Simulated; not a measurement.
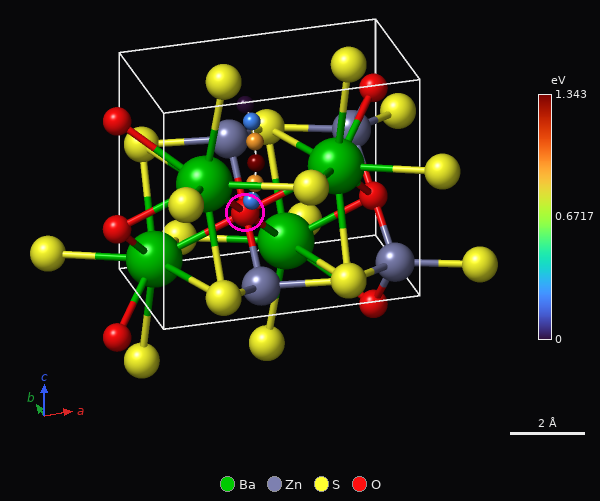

A nudged-elastic-band calculation for a defect cell of composition Ba$_{4}$Zn$_{4}$S$_{4}$O$_{3}$ with an O vacancy (15 atoms in the cell). Images are numbered from 0 (start) to 6 (end). The start is drawn whole; smaller spheres mark the moving atoms (O) in the later images, joined by lines and coloured by the energy of the image relative to the start. The picture is a ball-and-stick view of the simulation cell (origin moved), seen slightly off an axis. The moving atom is ringed, with any periodic copies. Bonds to atoms that aren't drawn are left out.

The calculation used an electronic-structure code, DFT, PAW plane waves, PBE. Settings: plane-wave cutoff 420 eV; k-point mesh 2 × 2 × 2; cold smearing 0.117 eV; 5 movable images; climbing image; force threshold 0.05 eV/Å; iteration limit 40.

Question: What moves, how far, and at what cost in energy?

Answer: It is a vacancy jump: a nearby atom moves into the empty site and leaves its own site empty. An O atom travels furthest, 3.05 Å from end to end, along +c, on a path that bends up to 0.55 Å away from the straight line. At the highest image its nearest neighbour (Zn) is 1.83 Å away, against 2.09 Å at the start, and the surrounding atoms stand up to 0.31 Å off the mean of their end positions. The two ends have the same energy, and the highest point, image 3, lies 1.34 eV above the start. The band converged in 11 iterations. The largest component of the band force went from 190 to 0.044 eV/Å. The climbing image converged on the top of the path. Its curvatures weren't checked.

Limits of the set-up: the periodic images lie only 6.1 Å apart, so the values are limited by the cell's size.

The run behind this (15 atoms in its input) needed 12 min of wall time on 4 threads of Arm Neoverse N1. Command: `dft run input.yaml --threads 4 --pin off --max-ram 8192MiB --backend cpu --events-out ev --progress --plain --runs-dir out`. The host was shared, and the program was a development build.
